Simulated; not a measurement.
**A Fermi-surface study of YHg in space group Pm-3m**

```yaml
crystal:
  lattice:
    - [3.68000, 0.00000, 0.00000]
    - [0.00000, 3.68000, 0.00000]
    - [0.00000, 0.00000, 3.68000]
  atoms:
    - { symbol: Y, position: [0.50000, 0.50000, 0.50000] }
    - { symbol: Hg, position: [0.00000, 0.00000, 0.00000] }
```

All numbers here come from DFT PBEsol, spin-orbit coupling, plane waves, PAW; levels and slopes on a dense k mesh at the converged density. Non-magnetic. With an inversion centre and no moment every band is doubly degenerate; a pair is shown and named once. The levels come from a k mesh of 28×28×28 points. Unrelaxed database geometry.

## 1. The sheets

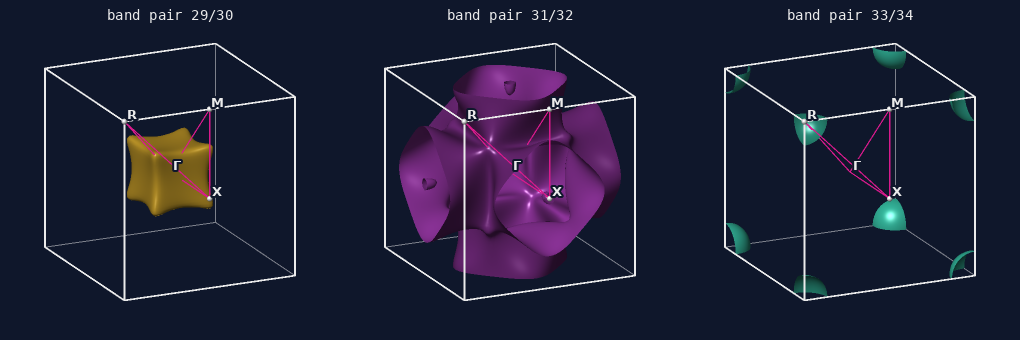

The figure shows the computed Fermi surface of this crystal. Each panel holds one band. The brighter face of a sheet looks towards empty states.

> Summarise the topology of this Fermi surface.

Three doubly degenerate bands cross the Fermi level; this is a three-dimensional metal.

Band pair 29/30: one hole pocket centred at Γ (3.6 % of the zone).
Band pair 31/32: a sheet that is open in all directions, neither an electron nor a hole pocket (the band is filled at R and M and empty at Γ) and specks under 0.04 % of the zone, which the mesh doesn't resolve and which may come from the interpolation.
Band pair 33/34: one electron pocket centred at R (1.1 % of the zone).
A pocket cut by a face of the zone is counted once with the part on the opposite face.
The shape of the surface of band pair 31/32 changes its kind within 0.06 eV of this level, so small parts may appear, vanish, join or separate.

## 2. Speeds

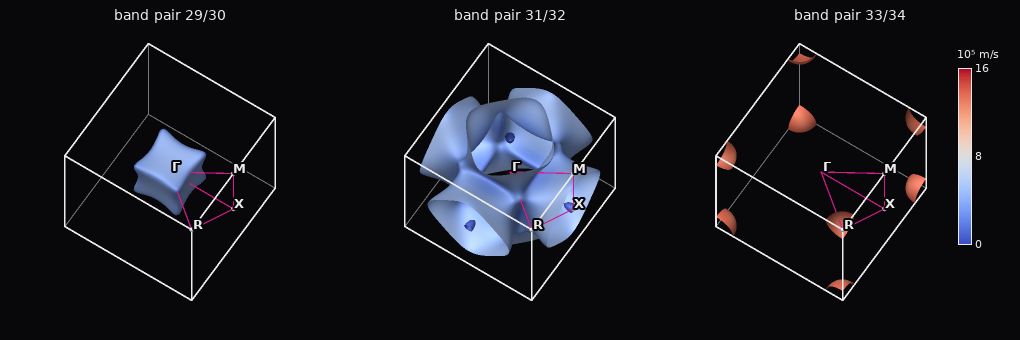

Fermi surface of this crystal, coloured by the Fermi speed.

> How fast are the electrons on each sheet?

Band pair 29/30: 3.3 to 5.0 × 10⁵ m/s over most of the sheet, 4.5 × 10⁵ m/s on average over states. Band pair 31/32: 2.1 to 5.4 × 10⁵ m/s over most of the sheet, 3.6 × 10⁵ m/s on average over states. Band pair 33/34: 13 to 14 × 10⁵ m/s over most of the sheet, 13 × 10⁵ m/s on average over states.

> Which of these bands adds most to the density of states at the Fermi level?

Band pair 31/32, with 1.5 of 1.8 states/eV per cell.

## 3. Quantum oscillations

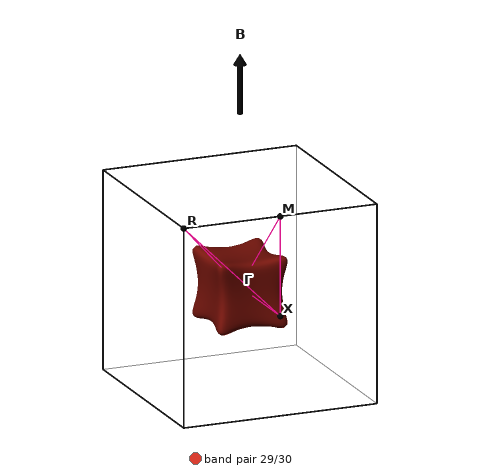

A band of this crystal with a closed pocket at the Fermi level (other bands may have more); the arrow B points along ⟨100⟩. One band is drawn. The brighter face of a sheet looks towards empty states. Conventional cell: a = 3.68 Å, b = 3.68 Å, c = 3.68 Å, α = 90.00°, β = 90.00°, γ = 90.00°.

> Estimate the largest cross-section normal to ⟨100⟩, and the quantum-oscillation frequency for a field along ⟨100⟩, of the pocket of band pair 29/30 at Γ.

The hole pocket of band pair 29/30 at Γ: about 0.34 Å⁻², so F = ħA/2πe ≈ 3.5 kT; it holds 0.072 holes per cell.

## 4. Weight on the atoms

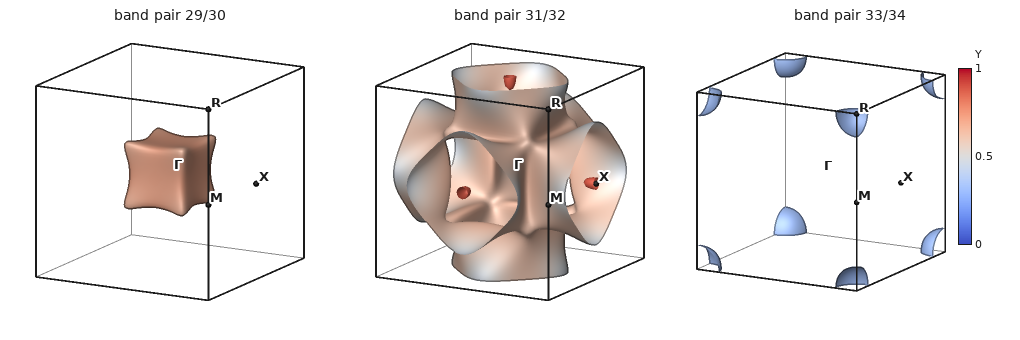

Fermi surface of this crystal, coloured by the weight of the states on Y (Voronoi cells).

> On which elements do the states at the Fermi level lie?

Band pair 29/30: Y (68 %) and Hg (32 %). Band pair 31/32: Y (64 %) and Hg (36 %). Band pair 33/34: Hg (68 %) and Y (32 %).

## 5. Cuts and bands

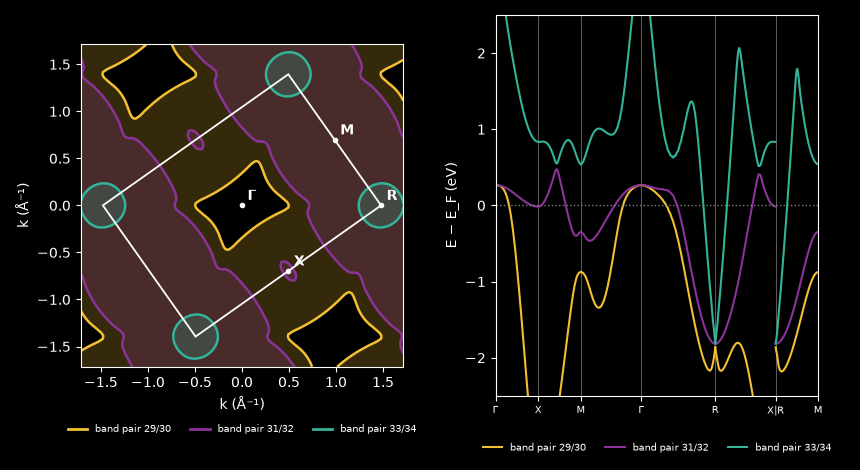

This crystal: cut through the Fermi surface in the plane through Γ, R and M, filled states shaded, and the bands that cross the Fermi level.

> Give each band's level at the labelled points, in eV from the Fermi level.

```tsv
band	Γ	R	M	X
band pair 29/30	+0.27	−1.86	−0.87	below
band pair 31/32	+0.27	−1.81	−0.35	−0.01
band pair 33/34	above	−1.81	+0.54	+0.83
```

Negative values are filled states; "above" and "below" lie outside the plotted window.

The Fermi level moves by 0.029 eV between the self-consistent and the finer mesh, more than the depth of the shallowest pocket, which is therefore unsettled. Necks and pockets thinner than about two mesh steps aren't resolved, so separate pockets may in truth be joined.

The run (self-consistency and the dense mesh) took 5.8 min on 1 thread of Arm Neoverse V1 (shared host), peak memory 1.4 GiB.
